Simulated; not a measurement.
The input:

```
crystal:
  lattice:
    - [6.3931260417, 0.0, 0.0]
    - [0.0, 5.2085710379, 0.0]
    - [0.0, 0.0, 24.459377822]
  atoms:
    - { symbol: Ga, position: [0.5, 0.000811033, 0.3270729148] }
    - { symbol: Ga, position: [0.0, 0.000811033, 0.3270729148] }
    - { symbol: "N", position: [0.5, 0.624188967, 0.3270729148] }
    - { symbol: "N", position: [0.0, 0.624188967, 0.3270729148] }
    - { symbol: Ga, position: [0.75, 0.500811033, 0.364799478] }
    - { symbol: Ga, position: [0.25, 0.500811033, 0.364799478] }
    - { symbol: "N", position: [0.75, 0.124188967, 0.364799478] }
    - { symbol: "N", position: [0.25, 0.124188967, 0.364799478] }
    - { symbol: Ga, position: [0.75, 0.000811033, 0.4402526041] }
    - { symbol: Ga, position: [0.25, 0.000811033, 0.4402526041] }
    - { symbol: "N", position: [0.75, 0.624188967, 0.4402526041] }
    - { symbol: "N", position: [0.25, 0.624188967, 0.4402526041] }
    - { symbol: Ga, position: [0.0017987427, 0.5021844156, 0.4768224263] }
    - { symbol: Ga, position: [0.4982190933, 0.5022386316, 0.4768086256] }
    - { symbol: "N", position: [0.002152341, 0.124924236, 0.4776340075] }
    - { symbol: "N", position: [0.4979147981, 0.1249615075, 0.4776006971] }
    - { symbol: Ga, position: [-0.0047820761, 0.0032251934, 0.5550791791] }
    - { symbol: Ga, position: [0.5054142489, 0.0032928298, 0.5549932196] }
    - { symbol: "N", position: [0.0025263935, 0.6274352294, 0.55321867] }
    - { symbol: "N", position: [0.4980551909, 0.6275364848, 0.5531823309] }
    - { symbol: Ga, position: [0.2503417765, 0.518014456, 0.5952583426] }
    - { symbol: Ga, position: [0.7502532012, 0.4766028179, 0.5790671108] }
    - { symbol: "N", position: [0.2504029002, 0.1288567341, 0.5958035547] }
    - { symbol: "N", position: [0.7502397815, 0.1276723982, 0.5898819485] }
    - { symbol: C, position: [0.2514481335, 0.9897162072, 0.6484508251] }
    - { symbol: "N", position: [0.2511998498, 0.74888916, 0.6562158368] }
    - { symbol: H, position: [0.2530044299, 1.1223237637, 0.6837257829] }
basis:
  ecutwfc: 420
kpoints:
  mp_grid: { grid: [3, 3, 1] }
hamiltonian:
  xc: pbe
  dispersion: d3bj
scf:
  occupations: { method: gaussian, width: 0.05 }
output:
  forces: true
  eigenvalues: true
  write_density: true
  volumetric_format: npy
efield:
  axis: 3
  dipole_correction: true
  ramp_width: 0.04
```

Run as:
```bash
dft run input.yaml --threads 4 --pin off --max-ram 10240MiB --backend cpu --events-out ev --progress --plain --runs-dir out
```

What does the potential across the slab give for the band edges against vacuum?

From the vacuum level at the right face the ionisation potential is 6.00 eV and the electron affinity 5.20 eV; at the left face they are 5.08 and 4.29 eV. The slab's gap, their difference before rounding, is 0.80 eV. The vacuum level is 0.92 eV higher at the right than at the left, so the slab carries a dipole along its normal; the ramp in the vacuum, at or near the edge of the plot, is the dipole correction that keeps each side flat. The outermost atoms are 8.7 Å apart, which leaves 15.7 Å of vacuum in a cell 24.5 Å high.

The atoms aren't at rest in this cell (largest force 2.5 eV/Å), so the relaxed material can differ.

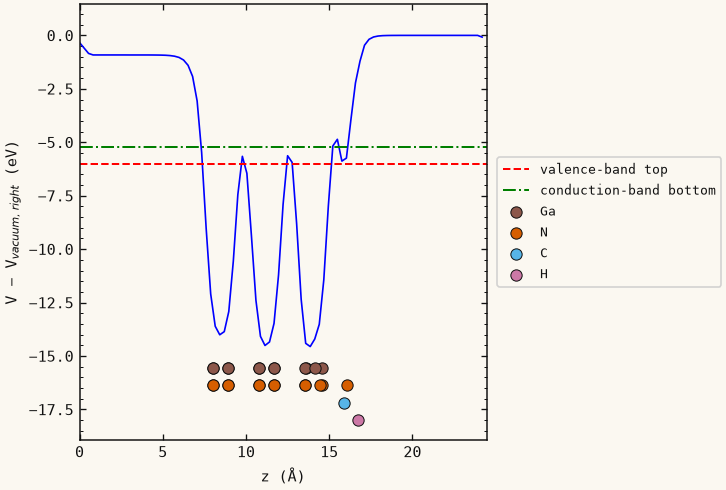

Plane-averaged electrostatic potential energy of an electron across the slab; circles at the bottom mark the heights of the atoms.

Time and hardware: a run of the PBE+D3(BJ) single point behind this (27 atoms in its input) took 12 s on 4 threads of Intel Xeon 6975P-C (Granite Rapids), with a peak memory of 2.4 GiB. The host was shared with other jobs. The program was a development build.
